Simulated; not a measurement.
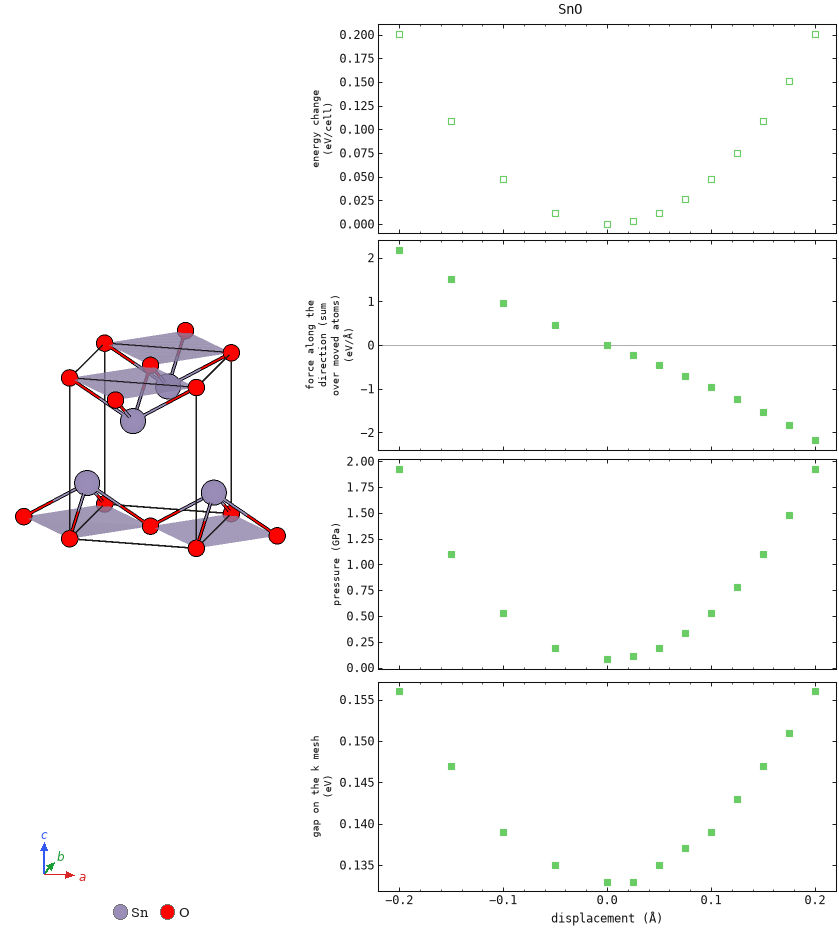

The picture above shows the energy change, force along the direction (sum over moved atoms), pressure and gap on the k mesh against displacement for SnO, space group P4/nmm (No. 129). The cell is drawn beside the plot.

Starting cell:
```xyz
4
Lattice="3.8020 0.0000 0.0000 0.0000 3.8020 0.0000 0.0000 0.0000 4.8360" Properties=species:S:1:pos:R:3 pbc="T T T"
Sn    0.0000    1.9010    1.1534
Sn    1.9010    0.0000    3.6826
O     0.0000    0.0000    0.0000
O     1.9010    1.9010    0.0000
```

Computed with an electronic-structure code: all atoms of one element of a crystal moved along a line, all else fixed, by plane-wave density functional theory with PAW datasets, free energies less that of the undisturbed cell, pressure positive in compression; scalar-relativistic. Level: r2SCAN, no spin polarisation.

- wave cutoff: 500 eV
- k mesh: 10×10×8
- occupations: Gaussian
- smearing width: 0.03 eV
- k shift: (0, 0, 0) (mesh steps)
- start: as given
- moved element: Sn
- direction: (0, −0.8549, −0.5187) (Cartesian unit vector)

The points at displacement −0.15, −0.05, 0.1 and 0.2 follow from computed ones by symmetry.

Is the given structure stable along this path?

Answer. Yes: the energy rises on both sides of the starting structure, which is therefore a minimum along this path.

Read off the course of the force along the direction (sum over moved atoms).

Answer. It falls from 2.18 eV/Å at displacement −0.200 Å to −2.18 eV/Å at 0.200 Å, and changes sign near 0.000 Å.

What does the pressure do across the range?

Answer. It goes from 1.926 GPa at displacement −0.200 Å to 1.926 GPa at 0.200 Å, not monotonically, with a low of 0.082 GPa at 0.000 Å.

Keep in mind: reference crystal is not relaxed.

Run times: 9 of the runs behind this (r2SCAN single point; inputs of 4 atoms) took 9.9 to 48 s of wall time each (median 35 s), on one thread of Intel Xeon 6975P-C (Granite Rapids). Launch command: `dft run input.yaml --threads 1 --pin off --max-ram 2560MiB --backend cpu --events-out ev --progress --plain --runs-dir out`. The hosts were shared, and the program was a development build.
